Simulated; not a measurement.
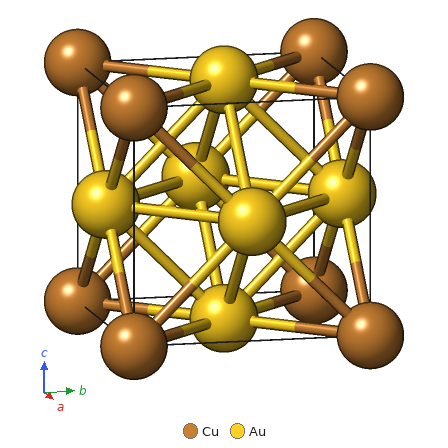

System: CuAu₃, space group Pm-3m (No. 221). The picture shows the conventional cell.

Starting cell:
```yaml
crystal:
  lattice:
    - [4.04805, 0.00000, 0.00000]
    - [0.00000, 4.04805, 0.00000]
    - [0.00000, 0.00000, 4.04805]
  atoms:
    - { symbol: Cu, position: [0.00000, 0.00000, 0.00000] }
    - { symbol: Au, position: [0.00000, 0.50000, 0.50000] }
    - { symbol: Au, position: [0.50000, 0.00000, 0.50000] }
    - { symbol: Au, position: [0.50000, 0.50000, 0.00000] }
```

How it was computed, with an electronic-structure code: third-order Birch-Murnaghan fit to density functional energies at scaled volumes of the given relaxed cell, shape and atoms relaxed at each volume (as far as symmetry leaves them free); energies count from the fitted minimum; plane waves with PAW datasets, Γ-centred k mesh. Level: PBE, no spin polarisation.

wave cutoff 420 eV; k mesh 10×10×10; occupations Gaussian; smearing width 0.1 eV.

Describe the result: the energy above the minimum and pressure against volume. The volume takes the values 14.594, 15.091, 15.589, 16.086, 16.584, 17.081, 17.579, 18.242 Å³/atom.

A third-order Birch–Murnaghan fit gives V0 = 16.59 Å³/atom, B0 = 138 GPa and B′ = 5.5. The energy above the minimum is 136.1 meV/atom at volume 14.594 Å³/atom and 58.3 meV/atom at 18.242 Å³/atom; the lowest computed point is at volume 16.584 Å³/atom (0.0 meV/atom), in a single well. The pressure falls from 25.28 GPa at volume 14.594 Å³/atom to −10.14 GPa at 18.242 Å³/atom, and changes sign near 16.58 Å³/atom. The solid is metallic at every point.

| volume (Å³/atom) | energy above the minimum (meV/atom) | pressure (GPa) |
| --- | --- | --- |
| 14.594 | 136.1 | 25.28 |
| 15.091 | 71.2 | 16.93 |
| 15.589 | 29.6 | 10.13 |
| 16.086 | 7.0 | 4.57 |
| 16.584 | 0.0 | −0.02 |
| 17.081 | 6.0 | −3.80 |
| 17.579 | 22.7 | −6.89 |
| 18.242 | 58.3 | −10.14 |

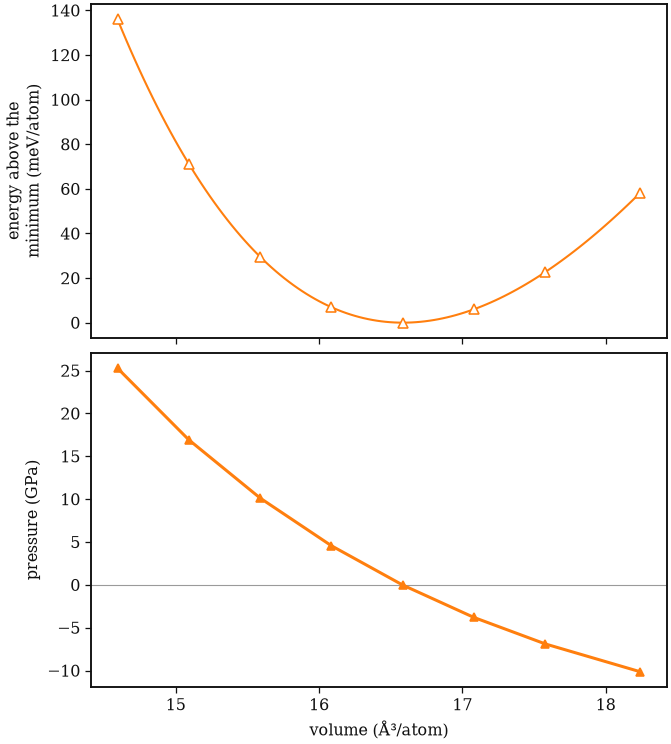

Wall-clock times with 4 atoms in the input, where recorded: PBE single point (7 runs), 6.1 to 8.5 s each on one thread (processor not recorded); PBE cell relaxation, 25 s on 2 threads of Arm Neoverse V2. Launch command of the longest: `dft run input.yaml --threads 2 --pin off --max-ram 5120MiB --backend cpu --events-out ev --progress --plain --runs-dir out`. This isn't a like-for-like benchmark. Some hosts were shared, so the times are rough. The program was a development build.
